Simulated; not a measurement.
**Two runs on Co**

System: Co (P6₃/mmc, 2 atoms in the cell).
Method of run 1: DFT, PBE, plane waves, PAW, Ueff = 6 eV on Co d, spin-polarised.

The structure derives from a Materials Project entry. Text and figures count atoms from 1; the logs count them from 0 in places.

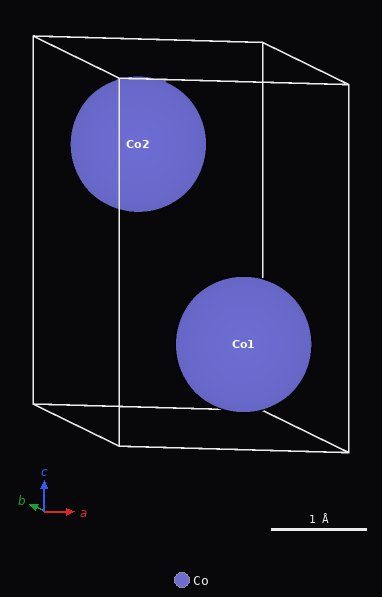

Fig. 1: The structure as given in the input (spheres-only view of the cell of the calculation, seen slightly off an axis; atoms are numbered from 1 in the order of the input).

## Input, run 1
```yaml
crystal:
  lattice:
    - [2.4415406184, 0.0, 0.0]
    - [-1.2207703092, 2.1144361999, 0.0]
    - [0.0, 0.0, 3.950525929]
  atoms:
    - { symbol: Co, position: [0.6666666667, 0.3333333333, 0.25], spin: 1.84 }
    - { symbol: Co, position: [0.3333333333, 0.6666666667, 0.75], spin: 1.84 }
basis:
  ecutwfc: 420
kpoints:
  mp_grid: { grid: [18, 18, 10] }
hamiltonian:
  xc: pbe
  hubbard: { sites: [{ species: Co, l: d, u_eff: 6.0 }], double_counting: fll }
scf:
  occupations: { method: gaussian, width: 0.1 }
  algorithm: density_mixing
output:
  forces: true
  eigenvalues: true
  stress: true
magnetization:
  spin_polarized: true
relax:
  adjacent_minimum: "off"
  f_tol: 0.01
  max_steps: 30
  cell: { stress_tol: 0.1, fix: [volume] }
```

Launched with:
```bash
dft run input.yaml --threads 1 --pin off --max-ram 2560MiB --backend cpu --events-out ev --progress --plain --runs-dir out
```

Hardware: 1 thread of Arm Neoverse V1, 24 GiB of memory available, shared host.

## Output, shortened to warnings, some set-up lines, iterations and results (run 1)
```
Basis set: ecut = 420 eV, 391 PW (Γ), exchange–correlation on 36×36×54 points (8 copies of the dense FFT grid, shifted against one another)
Symmetry: 24 space group operations
k-points: 222 of 3240
Initial density: superposition of atomic densities (chi_scale 0.1, normalization cell)
[...]
SCF iter   1: F=—  HF=-10243.547342 eV  |F-HF|=—  |Δ(HF+E_count)|=         —  Δρ=6.63e-2 (↑4.58e-2 ↓6.63e-2)  dr2=5.17e-2  dr2_m=5.83e-1  M=3.635 μB ∫|m|=3.860 μB  β_m=1.00  …
SCF iter   2: F=—  HF=-10243.832786 eV  |F-HF|=—  |Δ(HF+E_count)|=   2.85e-1  Δρ=1.20e-2 (↑6.71e-3 ↓1.20e-2)  dr2=9.71e-3  dr2_m=1.38e-2  M=3.562 μB ∫|m|=3.970 μB  β_m=1.00  …
SCF iter   3: F=—  HF=-10243.972059 eV  |F-HF|=—  |Δ(HF+E_count)|=   1.39e-1  Δρ=3.11e-3 (↑3.03e-3 ↓3.11e-3)  dr2=2.52e-3  dr2_m=8.19e-4  M=3.538 μB ∫|m|=4.003 μB  β_m=1.00  …
SCF iter   4: F=—  HF=-10244.057899 eV  |F-HF|=—  |Δ(HF+E_count)|=   8.58e-2  Δρ=1.60e-3 (↑1.60e-3 ↓9.26e-4)  dr2=5.90e-4  dr2_m=9.58e-5  M=3.529 μB ∫|m|=4.015 μB  β_m=0.30  …
SCF iter   5: F=—  HF=-10244.104368 eV  |F-HF|=—  |Δ(HF+E_count)|=   4.65e-2  Δρ=2.69e-3 (↑2.69e-3 ↓2.09e-3)  dr2=2.41e-3  dr2_m=1.40e-4  M=3.524 μB ∫|m|=4.017 μB  β_m=0.30  …
[... 77 lines ...]
SCF iter   2: F=—  HF=-10245.330247 eV  |F-HF|=—  |Δ(HF+E_count)|=  7.93e-10  Δρ=2.61e-6 (↑1.68e-6 ↓2.61e-6)  dr2=4.46e-10  dr2_m=3.00e-10  M=3.707 μB ∫|m|=3.882 μB  β_m=0.35 …
SCF iter   3: F=—  HF=-10245.330247 eV  |F-HF|=—  |Δ(HF+E_count)|=  7.59e-10  Δρ=2.30e-6 (↑1.18e-6 ↓2.30e-6)  dr2=6.52e-10  dr2_m=1.63e-10  M=3.707 μB ∫|m|=3.882 μB  β_m=0.46 …
SCF iter   4: F=-10245.330247 eV  HF=-10245.330247 eV  |F-HF|=2.18e-11  |Δ(HF+E_count)|=  5.58e-10  Δρ=4.66e-7 (↑3.78e-7 ↓4.66e-7)  dr2=1.65e-12  dr2_m=3.24e-11  M=3.707 μB …
SCF 7 converged in 4 iterations: F = -10245.330247 eV  dr2 = 1.65e-12
relax step   7: F+E_penalty+E_count = -10245.33024685 eV  Δ(F+E_penalty+E_count) = +2.553e-6 eV  max|allowed force component| = 1.018e-16 eV/Å  Δτ_max = 0.0000 Å  P = +57.798 …
basis re-selected at this cell: Δ(F+E_penalty+E_count) = +2.553e-6 eV, ΔP = +0.001 GPa vs the last step (what re-selecting the basis moved, of the pressure what is left beyond the Pulay correction that the steps carried, after the strain that the cell walked since its last selection, with what the …
SCF converged after 4 iterations
Magnetization: 3.7070 μB (18.8535 up, 15.1465 down)
Absolute magnetization: 3.8819 μB (∫|ρ↑−ρ↓|, with the PAW one-centre terms)
Spin contamination: 0.1046 ħ² per cell (⟨S²⟩ above its minimum at these occupations)
Per-site moments (μB) at R_I (Å): [(1.864629623144643, 0.9791933228577521), (1.864629623144643, 0.9791933228577521)]
Free energy (F): -10245.330247 eV
Harris-Foulkes:  -10245.330247 eV  (|F-HF|=2.18e-11)
Internal energy: -10245.324929 eV  (E = F + TS)
E sigma→0 (E₀):  -10245.327588 eV
Entropy (-TS):   -0.005318 eV (-2.659 meV/atom)
Fermi energy:    20.381461 eV
--- Per-component energies (eV) ---
  E_band       = -455.570669
  E_kinetic    = 912.513533
  E_local      = -5533.468276  (includes V_loc(G=0)·N_el)
  E_nonlocal   = 928.357381
  E_hartree    = 2342.502965
  E_xc         = -318.181892
  E_vxc        = -410.612834  (∫ρ·V_xc dr)
  E_hubbard    = 4.056407  (on-site DFT+U / exact-exchange correction)
  E_vhub       = -38.816877  (the Hubbard potential's part of the band-sum identity)
  E_paw        = -3043.148604  (= ΣΔE_a)
  E_vpaw       = -998.549615  (= ΣTr[D̂ρ^β])
  E_aug_tail   = 0.000192  (compensation charges beyond the density's cutoff)
  E_ewald      = -5537.956636
  E_smearing   = -0.005318  (= −TS)
  E_closure    = 0.000000  (closes the sum)
  Σ components = -10245.330247   (vs F -10245.330247, Δ=0.00e0)
--- Forces (eV/Å), atoms counted from 1 ---
  atom   1  Co     0.00000000     0.00000000    -0.00000000
  atom   2  Co     0.00000000    -0.00000000     0.00000000
  max |Σ_I F_I| component: 5.55e-17 eV/Å
--- Stress (GPa, compression-positive) ---
       57.794757       0.000000      -0.000000
        0.000000      57.794757      -0.000000
       -0.000000      -0.000000      57.804738
  P = ⅓ Tr σ = 57.7981 GPa (577.981 kbar)
Occupation matrices written to [file]
--- Relaxed structure (5 steps of the walk, 5 accepted, 2 SCFs on fresh bases) ---
[...]
```

For run 2 the input was changed thus:
```diff
-  hubbard: { sites: [{ species: Co, l: d, u_eff: 6.0 }], double_counting: fll }
-  algorithm: density_mixing
+  populations: true
```

How does run 2 compare with run 1?

The total energies belong to different models, so their difference says nothing on which is more stable or more accurate. The net moment of the cell goes from 3.71 to 3.13 μB. The pressure goes from 57.80 to 15.64 GPa. On the same kind of shared host run 2 took about 0.34 times as long.

## Output, shortened to warnings, some set-up lines, iterations and results (run 2)
```
Basis set: ecut = 420 eV, 391 PW (Γ), exchange–correlation on 36×36×54 points (8 copies of the dense FFT grid, shifted against one another)
Symmetry: 24 space group operations
k-points: 222 of 3240
Initial density: superposition of atomic densities (chi_scale 0.1, normalization cell)
[...]
SCF iter   1: F=—  HF=-10251.517559 eV  |F-HF|=—  |Δ(HF+E_count)|=         —  Δρ=1.02e-1 (↑5.19e-2 ↓1.02e-1)  dr2=2.74e0  dr2_m=1.31e-1  M=3.353 μB ∫|m|=3.488 μB  β_m=0.30  …
SCF iter   2: F=—  HF=-10250.683695 eV  |F-HF|=—  |Δ(HF+E_count)|=   8.34e-1  Δρ=3.95e-2 (↑1.33e-2 ↓3.95e-2)  dr2=1.98e-1  dr2_m=1.03e-1  M=3.342 μB ∫|m|=3.523 μB  β_m=0.36  …
SCF iter   3: F=—  HF=-10251.360833 eV  |F-HF|=—  |Δ(HF+E_count)|=         —  Δρ=1.83e-2 (↑1.83e-2 ↓7.57e-3)  dr2=1.94e-2  dr2_m=2.16e-2  M=3.254 μB ∫|m|=3.474 μB  β_m=0.36  …
SCF iter   4: F=—  HF=-10251.775617 eV  |F-HF|=—  |Δ(HF+E_count)|=   4.15e-1  Δρ=1.12e-2 (↑1.12e-2 ↓4.88e-3)  dr2=1.04e-2  dr2_m=7.90e-3  M=3.223 μB ∫|m|=3.465 μB  β_m=0.59  …
SCF iter   5: F=—  HF=-10252.198184 eV  |F-HF|=—  |Δ(HF+E_count)|=   4.23e-1  Δρ=6.51e-3 (↑5.06e-3 ↓6.51e-3)  dr2=1.61e-2  dr2_m=8.91e-4  M=3.161 μB ∫|m|=3.444 μB  β_m=0.80  …
[... 20 lines ...]
SCF iter   3: F=—  HF=-10252.249171 eV  |F-HF|=—  |Δ(HF+E_count)|=  3.93e-10  Δρ=2.52e-6 (↑1.18e-6 ↓2.52e-6)  dr2=1.30e-9  dr2_m=1.32e-10  M=3.131 μB ∫|m|=3.433 μB  β_m=0.56  …
SCF iter   4: F=—  HF=-10252.249171 eV  |F-HF|=—  |Δ(HF+E_count)|=  4.44e-10  Δρ=5.19e-7 (↑3.52e-7 ↓5.19e-7)  dr2=2.66e-11  dr2_m=2.42e-11  M=3.131 μB ∫|m|=3.433 μB  β_m=0.78 …
SCF iter   5: F=-10252.249171 eV  HF=-10252.249171 eV  |F-HF|=1.09e-11  |Δ(HF+E_count)|=  1.60e-10  Δρ=3.18e-7 (↑1.08e-7 ↓3.18e-7)  dr2=2.11e-11  dr2_m=2.32e-12  M=3.131 μB …
SCF 4 converged in 5 iterations: F = -10252.249171 eV  dr2 = 2.11e-11
relax step   4: F+E_penalty+E_count = -10252.24917060 eV  Δ(F+E_penalty+E_count) = +1.080e-6 eV  max|allowed force component| = 3.701e-17 eV/Å  Δτ_max = 0.0000 Å  P = +15.639 …
basis re-selected at this cell: Δ(F+E_penalty+E_count) = +1.080e-6 eV, ΔP = -0.001 GPa vs the last step (what re-selecting the basis moved, of the pressure what is left beyond the Pulay correction that the steps carried, after the strain that the cell walked since its last selection, with what the …
SCF converged after 5 iterations
Magnetization: 3.1312 μB (18.5656 up, 15.4344 down)
Absolute magnetization: 3.4349 μB (∫|ρ↑−ρ↓|, with the PAW one-centre terms)
Spin contamination: 0.0491 ħ² per cell (⟨S²⟩ above its minimum at these occupations)
Per-site moments (μB) at R_I (Å): [(1.6357358059630558, 1.0006066663914992), (1.6357358059630556, 1.0006066663914992)]
Free energy (F): -10252.249171 eV
Harris-Foulkes:  -10252.249171 eV  (|F-HF|=1.09e-11)
Internal energy: -10252.241007 eV  (E = F + TS)
E sigma→0 (E₀):  -10252.245089 eV
Entropy (-TS):   -0.008163 eV (-4.082 meV/atom)
Fermi energy:    20.121132 eV
--- Per-component energies (eV) ---
  E_band       = -441.973107
  E_kinetic    = 911.422767
  E_local      = -5486.991624  (includes V_loc(G=0)·N_el)
  E_nonlocal   = 908.034454
  E_hartree    = 2307.972540
  E_xc         = -319.488380
  E_vxc        = -412.392548  (∫ρ·V_xc dr)
  E_paw        = -3030.733772  (= ΣΔE_a)
  E_vpaw       = -977.990961  (= ΣTr[D̂ρ^β])
  E_aug_tail   = 0.000168  (compensation charges beyond the density's cutoff)
  E_ewald      = -5542.457161
  E_smearing   = -0.008163  (= −TS)
  E_closure    = -0.000000  (closes the sum)
  Σ components = -10252.249171   (vs F -10252.249171, Δ=0.00e0)
--- Forces (eV/Å), atoms counted from 1 ---
  atom   1  Co     0.00000000    -0.00000000    -0.00000000
  atom   2  Co    -0.00000000     0.00000000     0.00000000
  max |Σ_I F_I| component: 9.25e-18 eV/Å
--- Stress (GPa, compression-positive) ---
       15.640247      -0.000000       0.000000
       -0.000000      15.640247      -0.000000
        0.000000      -0.000000      15.636362
  P = ⅓ Tr σ = 15.6390 GPa (156.390 kbar)
--- Relaxed structure (3 steps of the walk, 3 accepted, 1 SCFs on fresh bases) ---
  F+E_penalty+E_count = -10252.24917060 eV   max|allowed force component| = 3.701e-17 eV/Å   (the final SCF, on the basis selected at the relaxed cell)
  cell:  # Å, volume = 20.3945 Å³
    - [2.4425116168518635, -1.8358140010186395e-33, 1.7959938995568632e-20]
[...]
```

## The two runs side by side

| quantity | run 1 | run 2 |
| --- | --- | --- |
| outcome | converged | converged |
| free energy per atom (eV) | −5122.6651 | −5126.1246 |
| energy per atom, smearing taken to zero (eV) | −5122.6638 | −5126.1225 |
| gap on the mesh (eV) | 0.00 | 0.00 |
| net moment of the cell (μB) | 3.71 | 3.13 |
| absolute moment of the cell (μB) | 3.88 | 3.43 |
| pressure (GPa) | 57.80 | 15.64 |
| largest force (eV/Å) | 0.000 | 0.000 |
| irreducible k-points | 222 | 222 |
| SCF iterations | – | 22 |
| wall time (shared host) | 2.6 min | 53 s |

For run 1: The cell is under a pressure of 58 GPa at this level, so it is not at its equilibrium volume. For run 2: The cell is under a pressure of 15.6 GPa at this level, so it is not at its equilibrium volume.
